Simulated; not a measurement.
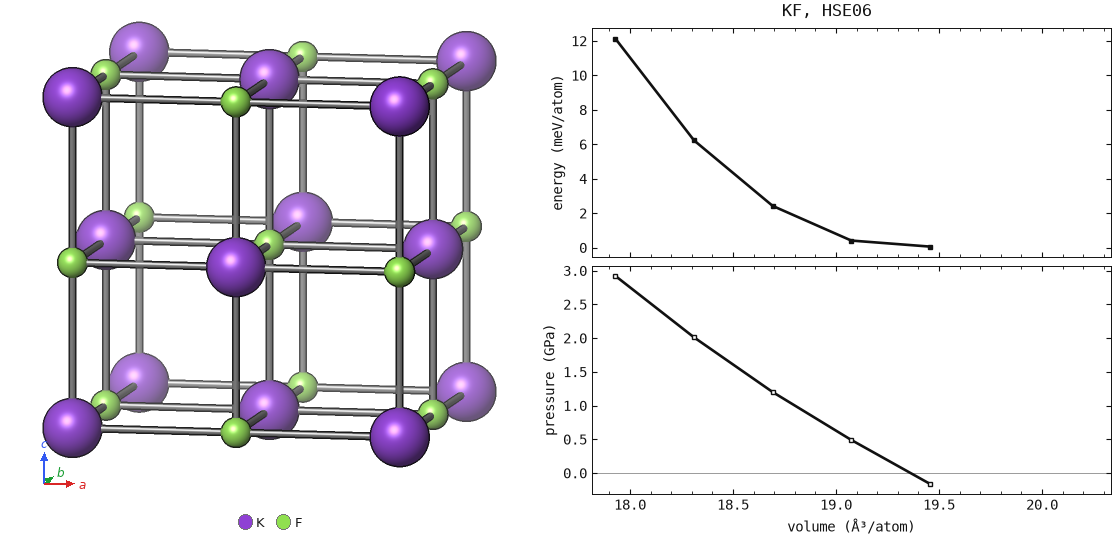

The figure shows the energy and pressure against volume for KF, space group Fm-3m (No. 225). The conventional cell is drawn beside the plot.

Cell as given: a = 3.779 Å, b = 3.779 Å, c = 3.779 Å, α = 60.00°, β = 60.00°, γ = 60.00°; 2 atoms.

How it was computed, with an electronic-structure code: plane-wave DFT, no spin polarisation; energies at scaled volumes of the given cell, shape and fractions fixed, counted from the fit's minimum, third-order Birch-Murnaghan fit. Level: HSE06.

- k mesh: 6×6×6
- occupations: Fermi–Dirac
- smearing width: 0.05 eV
- potentials: built-in PAW
- wave cutoff: 420 eV
- density cutoff: 1680 eV

The points at volume 19.84 Å³/atom and 20.22 Å³/atom are left out of the plot. What values does the calculation give there?

| volume (Å³/atom) | energy (meV/atom) | pressure (GPa) |
| --- | --- | --- |
| 19.84 | 1.11 | −0.73 |
| 20.22 | 3.46 | −1.24 |

The HSE06 equation of state behind this (2 atoms in its input) needed 78 s of wall time on 2 threads of AMD EPYC 7R13 (Zen 3). The host was shared, and the program was a development build.
